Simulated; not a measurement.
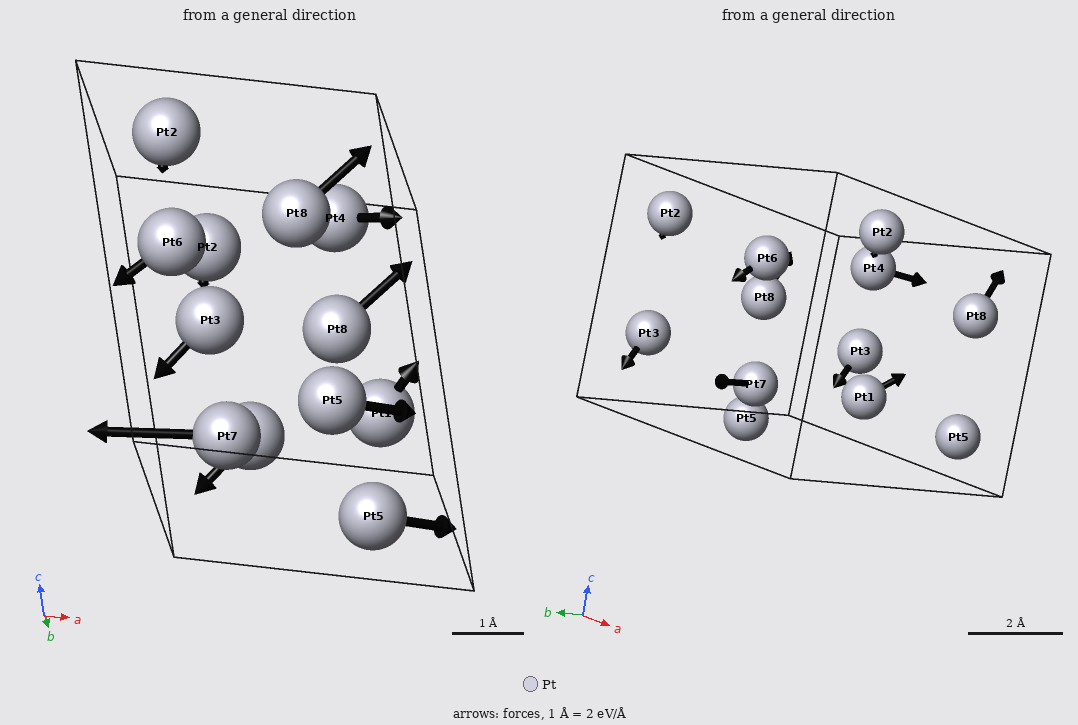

The image is a spheres-only drawing of a crystal, viewed from two general directions. The lines enclose the cell (the run's own, in a reduced setting); boundary atoms appear with their images. The arrows are the computed forces on the atoms.

System: Pt. Setup: DFT PBEsol, scalar-relativistic, plane waves, PAW; plane waves up to 420 eV, k-points about 0.19 Å⁻¹ apart, Gaussian smearing of 0.15 eV, no spin polarisation.

Question: Are the forces small enough to call this converged?

Answer: No. The atoms still feel forces of up to about 3 eV/Å, far above a usual threshold of 0.01 to 0.03 eV/Å.

Question: Which atom feels the largest force?

Answer: Pt7, about 3 eV/Å.

The structure comes from a structure listed in the Materials Project. The cell was then strained or its atoms displaced on purpose. A calculation with the program used it as input.

The PBEsol single point behind this (8 atoms in its input) needed 2.5 min of wall time on 2 threads of Arm Neoverse V1, with a peak memory of 1.9 GiB. The host was shared, so the time is rough. The program was a development build.
